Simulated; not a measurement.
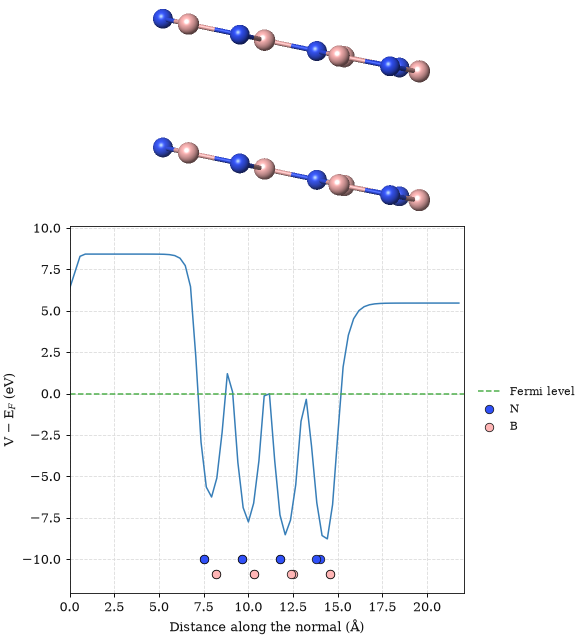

Plane-averaged electrostatic potential energy of an electron across the slab; circles at the bottom mark the heights of the atoms (positions after relaxation). The structure is drawn too.

Calculation on a (101) slab cut from BN (R3m), ended by B above and N below, 16 atoms in the cell, upper atoms moved at random (sigma 0.25 A), then relaxed.

Method: DFT PBEsol, scalar-relativistic, plane waves, PAW, no spin polarisation, 6×8×1 k mesh, 420 eV cutoff, Gaussian smearing of 0.05 eV.

**Read off the work function of each face.**

The work function is 5.46 eV at the right face and 8.42 eV at the left.

**Do the two faces differ, and what does that say about the slab's dipole?**

The vacuum level is 2.96 eV higher at the left than at the right, so the slab carries a dipole along its normal; the ramp in the vacuum, at or near the edge of the plot, is the dipole correction that keeps each side flat.

Run time: the PBEsol relaxation behind this (16 atoms in its input) took 13 min (wall time) on 2 threads of Intel Xeon at 2.5 GHz (Skylake/Cascade Lake), with a peak memory of 0.82 GiB. The host was shared with other jobs. The program was a development build.
